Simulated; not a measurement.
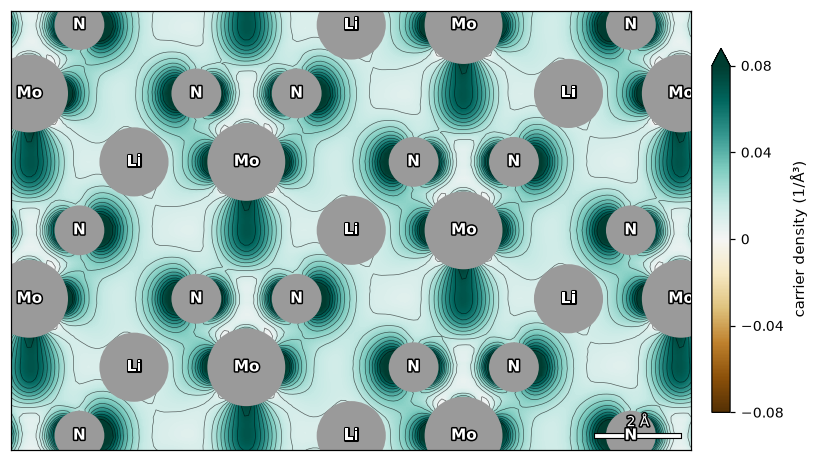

The picture shows: LiMoN2. Where the extra electron sits when 0.5 electron is added to the 4-atom cell of the calculation (uniform compensating background, atoms fixed); the change of density for each carrier, counted positive where the carrier is: a map on the (110) plane of the conventional cell, with grey discs over the atomic cores. Cores are masked to 0.8 Å (Li), 1.0 Å (Mo) and 0.6 Å (N).

Space group R3m. The cell comes from a database of computed structures, not from a measurement.

Computed with an electronic-structure code, DFT r2SCAN, scalar-relativistic, plane waves, PAW.

Core electrons are frozen (PAW), so the fields are smoothed inside the atomic spheres.

Input file:

```
crystal:
  lattice:
    - [1.445690485, 0.8346697907, 5.2989940187]
    - [-1.445690485, 0.8346697907, 5.2989940187]
    - [0.0, -1.6693395813, 5.2989940187]
  atoms:
    - { symbol: Li, position: [0.41359667, 0.41359667, 0.41359667] }
    - { symbol: Mo, position: [0.58592323, 0.58592323, 0.58592323] }
    - { symbol: "N", position: [0.84262502, 0.84262502, 0.84262502] }
    - { symbol: "N", position: [0.99655408, 0.99655408, 0.99655408] }
total_charge: -0.5
basis:
  ecutwfc: 500
  fft_grid_basis: typed
kpoints:
  mp_grid: { grid: [12, 12, 12] }
hamiltonian:
  xc: r2scan
scf:
  occupations: { method: gaussian, width: 0.05 }
output:
  forces: true
  stress: true
  eigenvalues: true
  bader: true
  write_density: true
  volumetric_format: npy
```

Run with:

```sh
dft run input.yaml --threads 1 --pin off --max-ram 2560MiB --backend cpu --events-out ev --progress --plain --runs-dir out
```

The picture shows the conventional cell (a = 2.89 Å, b = 2.89 Å, c = 15.90 Å, α = 90.00°, β = 90.00°, γ = 120.00°).

Describe the change of density.

Answer. Summed over atomic cells sized by the Bader volumes, the added electron divides as N about 70 %, Mo about 30 % and Li little; these cells fill 10 % (Li), 25 % (Mo) and 65 % (N) of the volume, so no element is strongly preferred.
Over the whole cell, outside the cores, it is densest at the edge of the masked core of N.
The counter-flow of charge adds up to under 0.1 e for each carrier.
These are shares of the net change, screening included; the states that take the carrier can be more concentrated.
This is very heavy doping, far beyond the dilute limit.

Run times: 61 s (electron) and 64 s (base cell), on 1 thread of Intel(R) Xeon(R) Platinum 8375C CPU @ 2.90GHz (Ice Lake) (shared host).
